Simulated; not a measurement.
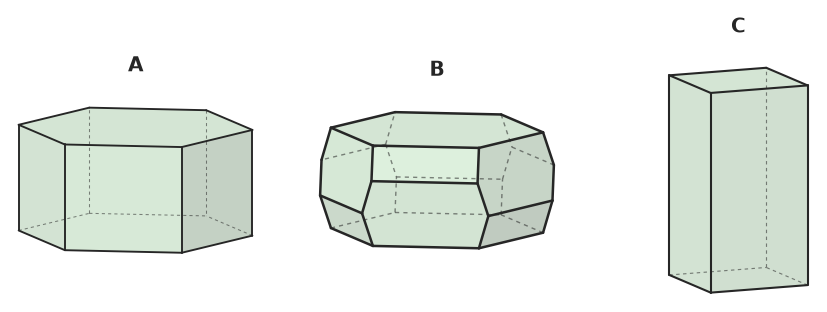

First Brillouin zones computed for the structures below (computed or model cells, partly hypothetical), each scaled to its frame and seen from the same direction (third Cartesian axis up).

Q: Match each zone to its crystal.
1. Ca, P6_3/mmc, No. 194, a = 3.91 Å, b = 3.91 Å, c = 6.42 Å, α = 90.00°, β = 90.00°, γ = 120.00°
2. Zr3Si2, P4/mbm, No. 127, a = 7.12 Å, b = 7.12 Å, c = 3.69 Å, α = 90.00°, β = 90.00°, γ = 90.00°
3. AgAsSe2, R-3m (No. 166, hexagonal axes), a = 3.92 Å, b = 3.92 Å, c = 19.65 Å, α = 90.00°, β = 90.00°, γ = 120.00°

A: A is 1 (primitive hexagonal, a hexagonal prism); B is 3 (rhombohedral, a truncated octahedron); C is 2 (primitive tetragonal, a parallelepiped).

Timing: 3 timed runs behind this (inputs of 2 to 10 atoms) took 29 s to 2.2 min of wall time each, on 1 to 2 threads of various Arm Neoverse and Intel Xeon processors. The hosts were shared, and the program was a development build.
